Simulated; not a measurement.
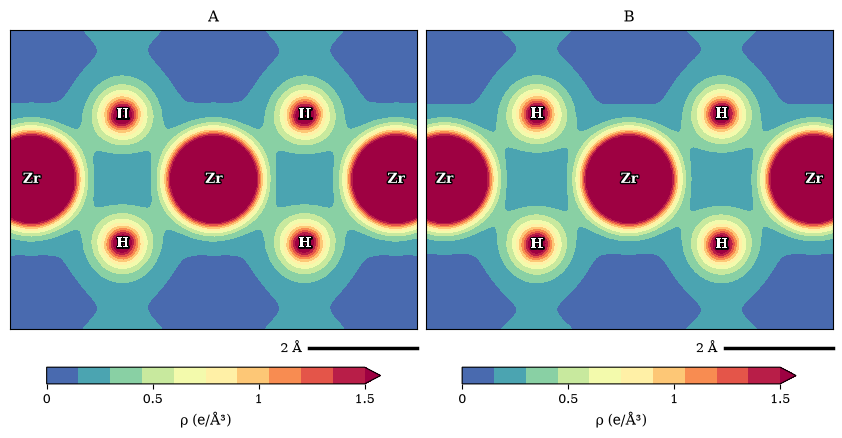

ZrH2. The valence charge density (pseudo) of two cells that differ in size, on the (11̄0) plane of each (indices in the axes of the calculation cell), at one length scale and on one colour scale: B has 9.5 Å³ an atom and A 9.1.

Level of theory: Kohn-Sham DFT of a periodic cell, PBEsol, built-in PAW.

In a PAW calculation such maps are meaningful between the atoms, not at the nuclei.

What changes from the larger cell to the smaller?

From the larger cell to the smaller, the shortest Zr–H contact goes from 2.10 to 2.07 Å, and the density at its midpoint from 0.48 to 0.51 e/Å³; the pressure goes from −7 to −2.0 GPa.

Timing: of two timed runs behind this (PBEsol single point), the shorter needed 0.73 s of wall time and the longer 0.8 s, on 2 threads of Arm Neoverse V2. Shared hosts; development build.
